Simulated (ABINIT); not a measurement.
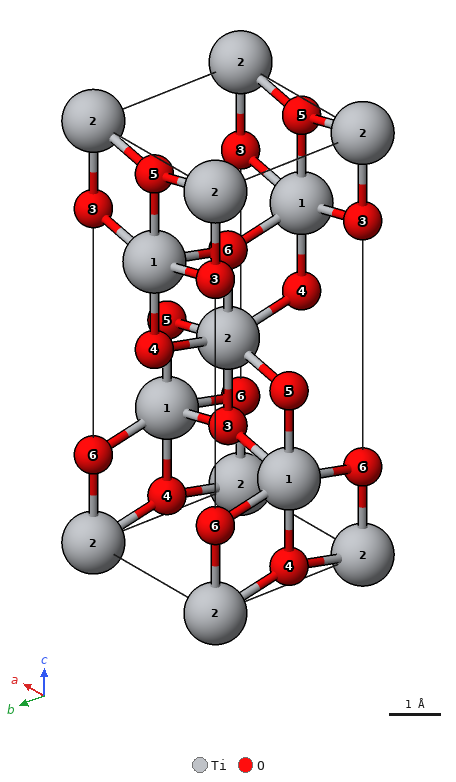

Figure 1. The structure (ball-and-stick view of the cell 2 times as large as that of the calculation, set on its symmetry axes, seen at an oblique angle; atoms are numbered from 1 in the order of the input). Near neighbours in the crystal (not all of them lie inside the picture): Ti has 6 O at 1.93 to 1.98 Å; O has 3 Ti at 1.93 to 1.98 Å.

## TiO2: single-point calculation

The run: single-point calculation of TiO2 (I4₁/amd, 6 atoms in the cell). Method and program: Kohn-Sham DFT of a periodic cell, PBEsol, JTH PAW PBE v2.0, no spin polarisation (ABINIT 10.8.3).

The structure derives from an entry of the Crystallography Open Database.

What the program printed:
```
.Version 10.8.3 of ABINIT
 Symmetries : space group I4_1/a m d (#141); Bravais tI (body-center tetrag.)
================================================================================
 Values of the parameters that define the memory need of the present run
     intxc =       0    ionmov =       0      iscf =      17    lmnmax =      18
     lnmax =       6     mgfft =      48  mpssoang =       3    mqgrid =    3001
     natom =       6  nloc_mem =       2    nspden =       1   nspinor =       1
    nsppol =       1      nsym =      16    n1xccc =       1    ntypat =       2
    occopt =       3   xclevel =       2
       mpw =        2436          nfft =      110592          nkpt =          13
 PAW method is used; the additional fine FFT grid is defined by:
   mgfftf=        64    nfftf =    262144
================================================================================
================================================================================

--------------------------------------------------------------------------------
------------- Echo of variables that govern the present computation ------------
--------------------------------------------------------------------------------
 -outvars: echo values of preprocessed input variables --------
            acell      1.0000000000E+00  1.0000000000E+00  1.0000000000E+00 Bohr
              amu      4.78800000E+01  1.59994000E+01
             ecut      2.30000000E+01 Hartree
           enunit           1
              ixc     -116133
         kptrlatt        4    0    0      0    4    0      0    0    4
          kptrlen      2.86044064E+01
            natom           6
            nband          29
            ngfft          48      48      48
          ngfftdg          64      64      64
             nkpt          13
            nstep         100
             nsym          16
           ntypat           2
           occopt           3
        pawecutdg      4.50000000E+01 Hartree
         pawxcdev           0
        prtebands           0
           prteig           0
           prtpot           1
         prtvclmb           1
           prtvha           1
            prtwf           0
            rprim     -3.5755508004E+00  3.5755508004E+00  8.9899940927E+00
                       3.5755508004E+00 -3.5755508004E+00  8.9899940927E+00
                       3.5755508004E+00  3.5755508004E+00 -8.9899940927E+00
          spgroup         141
           tolvrs      1.00000000E-09
           tsmear      1.83746611E-03 Hartree
            typat      1  1  2  2  2  2
           useylm           1
           xangst      0.0000000000E+00  1.8920999987E+00  2.3786499984E+00
                       0.0000000000E+00  0.0000000000E+00  0.0000000000E+00
                      -1.0155485096E-16  1.0107314380E-16  7.5346117349E+00
                      -1.4243753561E-16  1.8920999987E+00  3.9866173973E-01
                       1.1750094465E-16  1.8920999987E+00  4.3586382571E+00
                      -3.7819446713E-18  3.6553589152E-18  1.9799882587E+00
            xcart      0.0000000000E+00  3.5755508004E+00  4.4949970463E+00
                       0.0000000000E+00  0.0000000000E+00  0.0000000000E+00
                      -1.9191085507E-16  1.9100056047E-16  1.4238352644E+01
                      -2.6916793234E-16  3.5755508004E+00  7.5336150497E-01
                       2.2204460493E-16  3.5755508004E+00  8.2366325877E+00
                      -7.1468396522E-18  6.9076272416E-18  3.7416355414E+00
             xred      7.5000000000E-01  2.5000000000E-01  5.0000000000E-01
                       0.0000000000E+00  0.0000000000E+00  0.0000000000E+00
                       7.9190000000E-01  7.9190000000E-01 -1.2729431894E-19
                       5.4190000000E-01  4.1900000000E-02  5.0000000000E-01
                       9.5810000000E-01  4.5810000000E-01  5.0000000000E-01
                       2.0810000000E-01  2.0810000000E-01 -3.3451127379E-20
            znucl       22.00000    8.00000

================================================================================

 chkinp: Checking input parameters for consistency.

================================================================================
== DATASET  1 ==================================================================

--- !DatasetInfo
iteration_state: {dtset: 1, }
dimensions: {natom: 6, nkpt: 13, mband: 29, nsppol: 1, nspinor: 1, nspden: 1, mpw: 2436, }
cutoff_energies: {ecut:  23.0, pawecutdg:  45.0, }
electrons: {nelect:   4.80000000E+01, charge:   0.00000000E+00, occopt:   3.00000000E+00, tsmear:   1.83746611E-03, }
meta: {optdriver: 0, ionmov: 0, optcell: 0, iscf: 17, paral_kgb: 0, }
...

 Real(R)+Recip(G) space primitive vectors, cartesian coordinates (Bohr,Bohr^-1):
 R(1)= -3.5755508  3.5755508  8.9899941  G(1)=  0.0000000  0.1398386  0.0556174
 R(2)=  3.5755508 -3.5755508  8.9899941  G(2)=  0.1398386  0.0000000  0.0556174
 R(3)=  3.5755508  3.5755508 -8.9899941  G(3)=  0.1398386  0.1398386  0.0000000
 Unit cell volume ucvol=  4.5973260E+02 bohr^3
 Angles (23,13,12)=  1.39434593E+02  1.39434593E+02  5.87128032E+01 degrees

 Coarse grid specifications (used for wave-functions):

 getcut: wavevector=  0.0000  0.0000  0.0000  ngfft=  48  48  48
         ecut(hartree)=     23.000   => boxcut(ratio)=   2.15613

 Fine grid specifications (used for densities):

 getcut: wavevector=  0.0000  0.0000  0.0000  ngfft=  64  64  64
         ecut(hartree)=     45.000   => boxcut(ratio)=   2.05528

--- Pseudopotential description ------------------------------------------------
- pspini: atom type   1  psp file is ./Ti.GGA_PBE-JTH.xml
 Pseudopotential format is: paw10
 basis_size (lnmax)=  6 (lmn_size= 18), orbitals=   0   0   1   1   2   2
 Spheres core radius: rc_sph= 2.30802695
 Shapefunction is BESSEL type: shapef(r,l)=aa(1,l)*jl(q(1,l)*r)+aa(2,l)*jl(q(2,l)*r)
 Radius for shape functions =  2.01037111
 Compensation charge density is not taken into account in XC energy/potential

- pspini: atom type   2  psp file is ./O.GGA_PBE-JTH.xml
 Pseudopotential format is: paw10
 basis_size (lnmax)=  4 (lmn_size=  8), orbitals=   0   0   1   1
 Spheres core radius: rc_sph= 1.41465230
 Shapefunction is SIN type: shapef(r)=[sin(pi*r/rshp)/(pi*r/rshp)]**2
 Radius for shape functions =  1.20231231
 Compensation charge density is not taken into account in XC energy/potential

   3.32921600E+03                                ecore*ucvol(ha*bohr**3)
--------------------------------------------------------------------------------

================================================================================

--- !BeginCycle
iteration_state: {dtset: 1, }
solver: {iscf: 17, nstep: 100, nline: 4, wfoptalg: 10, }
tolerances: {tolvrs: 1.00E-09, }
...

     iter   Etot(hartree)      deltaE(h)  residm     nres2
 ETOT  1  -176.13046162313    -1.761E+02 8.600E+00 1.541E+01
 ETOT  2  -182.40001877071    -6.270E+00 1.928E-01 3.681E+02
 ETOT  3  -182.34566187316     5.436E-02 9.081E-02 3.269E+02
 ETOT  4  -182.25081908723     9.484E-02 1.608E-02 2.552E+02
 ETOT  5  -181.94154540302     3.093E-01 3.771E-02 2.343E+01
 ETOT  6  -181.94318457677    -1.639E-03 2.551E-02 1.197E+00
 ETOT  7  -181.94537875609    -2.194E-03 3.502E-03 1.994E+00
 ETOT  8  -181.94311327564     2.265E-03 3.545E-03 3.137E-01
 ETOT  9  -181.94413416716    -1.021E-03 3.207E-03 1.600E+00
 ETOT 10  -181.94340286725     7.313E-04 3.098E-03 6.219E-01
 ETOT 11  -181.94306237619     3.405E-04 5.121E-04 7.517E-02
 ETOT 12  -181.94299652629     6.585E-05 8.675E-04 1.058E-02
 ETOT 13  -181.94299244664     4.080E-06 6.245E-04 4.513E-04
 ETOT 14  -181.94299273338    -2.867E-07 9.581E-05 2.974E-05
 ETOT 15  -181.94299275632    -2.294E-08 1.179E-04 3.219E-07
 ETOT 16  -181.94299275847    -2.153E-09 2.906E-05 4.300E-08
 ETOT 17  -181.94299275879    -3.192E-10 9.244E-05 2.825E-08
 ETOT 18  -181.94299275878     8.157E-12 2.620E-05 4.338E-10

 At SCF step   18       nres2   =  4.34E-10 < tolvrs=  1.00E-09 =>converged.

 Cartesian components of stress tensor (hartree/bohr^3)
  sigma(1 1)=  2.65727148E-05  sigma(3 2)=  0.00000000E+00
  sigma(2 2)=  2.65727148E-05  sigma(3 1)=  0.00000000E+00
  sigma(3 3)= -8.88301272E-06  sigma(2 1)=  0.00000000E+00

--- !ResultsGS
iteration_state: {dtset: 1, }
comment   : Summary of ground state results
lattice_vectors:
- [ -3.5755508,   3.5755508,   8.9899941, ]
- [  3.5755508,  -3.5755508,   8.9899941, ]
- [  3.5755508,   3.5755508,  -8.9899941, ]
lattice_lengths: [  10.31451,   10.31451,   10.31451, ]
lattice_angles: [139.435, 139.435,  58.713, ] # degrees, (23, 13, 12)
lattice_volume:   4.5973260E+02
convergence: {deltae:  8.157E-12, res2:  4.338E-10, residm:  2.620E-05, diffor: null, }
etotal    :  -1.81942993E+02
entropy   :   0.00000000E+00
fermie    :   1.57066990E-01
cartesian_stress_tensor: # hartree/bohr^3
- [  2.65727148E-05,   0.00000000E+00,   0.00000000E+00, ]
- [  0.00000000E+00,   2.65727148E-05,   0.00000000E+00, ]
- [  0.00000000E+00,   0.00000000E+00,  -8.88301272E-06, ]
pressure_GPa:  -4.3408E-01
xred      :
- [  7.5000E-01,   2.5000E-01,   5.0000E-01, Ti]
- [  0.0000E+00,   0.0000E+00,   0.0000E+00, Ti]
- [  7.9190E-01,   7.9190E-01,  -1.2729E-19,  O]
- [  5.4190E-01,   4.1900E-02,   5.0000E-01,  O]
- [  9.5810E-01,   4.5810E-01,   5.0000E-01,  O]
- [  2.0810E-01,   2.0810E-01,  -3.3451E-20,  O]
cartesian_forces: # hartree/bohr
- [ -2.92501259E-20,   6.88994650E-21,   9.03501808E-21, ]
- [ -2.92501258E-20,   6.88994656E-21,   9.03501813E-21, ]
- [  1.68908638E-20,  -5.53892811E-20,  -2.64273504E-04, ]
- [  1.38181510E-19,   1.16912570E-20,  -2.64273504E-04, ]
- [ -2.11810069E-20,   1.49590655E-20,   2.64273504E-04, ]
- [ -7.53911155E-20,   1.49590655E-20,   2.64273504E-04, ]
force_length_stats: {min:   3.13794961E-20, max:   2.64273504E-04, mean:   1.76182336E-04, }
...

 Integrated electronic density in atomic spheres:
 ------------------------------------------------
 Atom  Sphere_radius  Integrated_density
    1        2.30803         10.41529893
    2        2.30803         10.41529893
    3        1.41465          4.57554698
    4        1.41465          4.57554698
    5        1.41465          4.57554698
    6        1.41465          4.57554698

================================================================================

 ----iterations are completed or convergence reached----

 Mean square residual over all n,k,spin=   12.296E-08; max=  26.203E-06
 reduced coordinates (array xred) for    6 atoms
       0.750000000000      0.250000000000      0.500000000000
       0.000000000000      0.000000000000      0.000000000000
       0.791900000000      0.791900000000     -0.000000000000
       0.541900000000      0.041900000000      0.500000000000
       0.958100000000      0.458100000000      0.500000000000
       0.208100000000      0.208100000000     -0.000000000000
 rms dE/dt=  1.9398E-03; max dE/dt=  2.3758E-03; dE/dt below (all hartree)
    1       0.000000000000      0.000000000000      0.000000000000
    2      -0.000000000000     -0.000000000000     -0.000000000000
    3       0.002375817235      0.002375817235     -0.002375817235
    4       0.002375817235      0.002375817235     -0.002375817235
    5      -0.002375817235     -0.002375817235      0.002375817235
    6      -0.002375817235     -0.002375817235      0.002375817235

 cartesian coordinates (angstrom) at end:
    1      0.00000000000000     1.89209999871404     2.37864999839101
    2      0.00000000000000     0.00000000000000     0.00000000000000
    3     -0.00000000000000     0.00000000000000     7.53461173490337
    4     -0.00000000000000     1.89209999871404     0.39866173973033
    5      0.00000000000000     1.89209999871404     4.35863825705169
    6     -0.00000000000000     0.00000000000000     1.97998825866068

 cartesian forces (hartree/bohr) at end:
    1     -0.00000000000000     0.00000000000000     0.00000000000000
    2     -0.00000000000000     0.00000000000000     0.00000000000000
    3      0.00000000000000    -0.00000000000000    -0.00026427350352
    4      0.00000000000000     0.00000000000000    -0.00026427350352
    5     -0.00000000000000     0.00000000000000     0.00026427350352
    6     -0.00000000000000     0.00000000000000     0.00026427350352
 frms,max,avg= 1.2457972E-04 2.6427350E-04   0.000E+00  0.000E+00  0.000E+00 h/b

 cartesian forces (eV/Angstrom) at end:
    1     -0.00000000000000     0.00000000000000     0.00000000000000
    2     -0.00000000000000     0.00000000000000     0.00000000000000
    3      0.00000000000000    -0.00000000000000    -0.01358948993921
    4      0.00000000000000     0.00000000000000    -0.01358948993921
    5     -0.00000000000000     0.00000000000000     0.01358948993921
    6     -0.00000000000000     0.00000000000000     0.01358948993921
 frms,max,avg= 6.4061470E-03 1.3589490E-02   0.000E+00  0.000E+00  0.000E+00 e/A
 length scales=  1.000000000000  1.000000000000  1.000000000000 bohr
              =  0.529177210544  0.529177210544  0.529177210544 angstroms
 Fermi (or HOMO) energy (eV) =   4.27401   Average Vxc (eV)= -10.70368
 Eigenvalues (   eV  ) for nkpt=  13  k points:
 kpt#   1, nband= 29, wtk=  0.01563, kpt=  0.0000  0.0000  0.0000 (reduced coord)
 -52.84860  -52.78551  -29.44944  -29.20275  -29.20275  -29.12845  -29.12845  -29.04047
 -14.37251  -13.33493  -13.17397  -12.84083   -0.74607   -0.62446   -0.62446   -0.22983
   1.11931    1.11931    1.18592    2.46375    2.47834    2.47834    2.75071    2.75071
   5.29315    6.06235    7.21745    7.22042    7.25018
 prteigrs : prtvol=0 or 1, do not print more k-points.

--- !EnergyTerms
iteration_state     : {dtset: 1, }
comment             : Components of total free energy in Hartree
kinetic             :  4.57053405134576E+01
hartree             :  4.92055601533420E+01
xc                  : -1.81839946403709E+01
Ewald energy        : -1.22088434670244E+02
psp_core            :  7.24163564152075E+00
local_psp           : -1.47836153856054E+02
PAW spherical_terms :  4.01306250875560E+00
internal            : -1.81942984349593E+02
'-kT*entropy'       : -4.49952291116158E-12
total_energy        : -1.81942984349598E+02
total_energy_eV     : -4.95092082188338E+03
...

--- !EnergyTermsDC
iteration_state     : {dtset: 1, }
comment             : '"Double-counting" decomposition of free energy'
band_energy         : -2.38636180210180E+01
Ewald energy        : -1.22088434670244E+02
psp_core            :  7.24163564152075E+00
xc_dc               : -4.48015870834720E+01
PAW spherical_terms :  1.56901137443279E+00
internal            : -1.81942992758780E+02
'-kT*entropy'       : -4.49952291116158E-12
total_energy_dc     : -1.81942992758785E+02
total_energy_dc_eV  : -4.95092105070902E+03
...

--- !EnergyTermsWithPAWCore
iteration_state     : {dtset: 1, }
comment             : 'Components of total free energy, including PAW core contributions'
Total energy        : -2.00617189795095E+03
Total energy DC     : -2.00617190636014E+03
Total energy (eV)   : -5.45907183909761E+04
Total energy DC (eV): -5.45907186198017E+04
...

 Cartesian components of stress tensor (hartree/bohr^3)
  sigma(1 1)=  2.65727148E-05  sigma(3 2)=  0.00000000E+00
  sigma(2 2)=  2.65727148E-05  sigma(3 1)=  0.00000000E+00
  sigma(3 3)= -8.88301272E-06  sigma(2 1)=  0.00000000E+00

-Cartesian components of stress tensor (GPa)         [Pressure= -4.3408E-01 GPa]
- sigma(1 1)=  7.81796262E-01  sigma(3 2)=  0.00000000E+00
- sigma(2 2)=  7.81796262E-01  sigma(3 1)=  0.00000000E+00
- sigma(3 3)= -2.61347257E-01  sigma(2 1)=  0.00000000E+00

== END DATASET(S) ==============================================================
================================================================================

 -outvars: echo values of variables after computation  --------
            acell      1.0000000000E+00  1.0000000000E+00  1.0000000000E+00 Bohr
           etotal     -1.8194299276E+02
            fcart     -2.9250125944E-20  6.8899465004E-21  9.0350180816E-21
                      -2.9250125831E-20  6.8899465569E-21  9.0350181265E-21
                       1.6890863760E-20 -5.5389281072E-20 -2.6427350352E-04
                       1.3818151049E-19  1.1691257033E-20 -2.6427350352E-04
                      -2.1181006925E-20  1.4959065491E-20  2.6427350352E-04
                      -7.5391115550E-20  1.4959065491E-20  2.6427350352E-04
            rprim     -3.5755508004E+00  3.5755508004E+00  8.9899940927E+00
                       3.5755508004E+00 -3.5755508004E+00  8.9899940927E+00
                       3.5755508004E+00  3.5755508004E+00 -8.9899940927E+00
           strten      2.6572714824E-05  2.6572714824E-05 -8.8830127215E-06
                       0.0000000000E+00  0.0000000000E+00  0.0000000000E+00
           xangst      0.0000000000E+00  1.8920999987E+00  2.3786499984E+00
                       0.0000000000E+00  0.0000000000E+00  0.0000000000E+00
                      -1.0155485096E-16  1.0107314380E-16  7.5346117349E+00
                      -1.4243753561E-16  1.8920999987E+00  3.9866173973E-01
                       1.1750094465E-16  1.8920999987E+00  4.3586382571E+00
                      -3.7819446713E-18  3.6553589152E-18  1.9799882587E+00
             xred      7.5000000000E-01  2.5000000000E-01  5.0000000000E-01
                       0.0000000000E+00  0.0000000000E+00  0.0000000000E+00
                       7.9190000000E-01  7.9190000000E-01 -1.2729431894E-19
                       5.4190000000E-01  4.1900000000E-02  5.0000000000E-01
                       9.5810000000E-01  4.5810000000E-01  5.0000000000E-01
                       2.0810000000E-01  2.0810000000E-01 -3.3451127379E-20
 Calculation completed.
```

The run was set up as follows.

Input file:
```
# Pseudopotentials
pp_dirpath "./"
pseudos "Ti.GGA_PBE-JTH.xml, O.GGA_PBE-JTH.xml"

# Structure
acell 3*1.0
rprim
    -3.5755508004     3.5755508004     8.9899940927
     3.5755508004    -3.5755508004     8.9899940927
     3.5755508004     3.5755508004    -8.9899940927
ntypat 2
znucl 22 8
natom 6
typat 1 1 2 2 2 2
xred
     0.7500000000     0.2500000000     0.5000000000
     0.0000000000     0.0000000000     0.0000000000
     0.7919000000     0.7919000000     0.0000000000
     0.5419000000     0.0419000000     0.5000000000
     0.9581000000     0.4581000000     0.5000000000
     0.2081000000     0.2081000000     0.0000000000

# Plane-wave basis
ecut 23.0
pawecutdg 45.0

# k points
kptopt 1
ngkpt 4 4 4
nshiftk 1
shiftk 0.0 0.0 0.0

# Exchange and correlation
ixc -116133

# Bands and occupations
nband 29
occopt 3
tsmear 0.05 eV

# SCF cycle
nstep 100
tolvrs 1.0e-9

# Output
iomode 3
prtwf 0
prteig 0
prtebands 0
enunit 1
prtden 1
prtvha 1
prtvclmb 1
prtpot 1
```

Command:
```bash
abinit run.abi > log 2>&1
```

Results in brief:

```csv
quantity,value
outcome,converged
space group (tolerance 0.01 Å),I4₁/amd (141)
electrons treated,48
free energy,−4950.9211 eV
Fermi energy,4.274 eV
gap on the k-point mesh,2.11 eV
pressure,−0.43 GPa
largest force (length of the vector),0.014 eV/Å
hardware,"1 thread of Arm Neoverse V2, 24 GiB of memory available, shared host"
wall time,86 s
peak memory,0.23 GiB
```
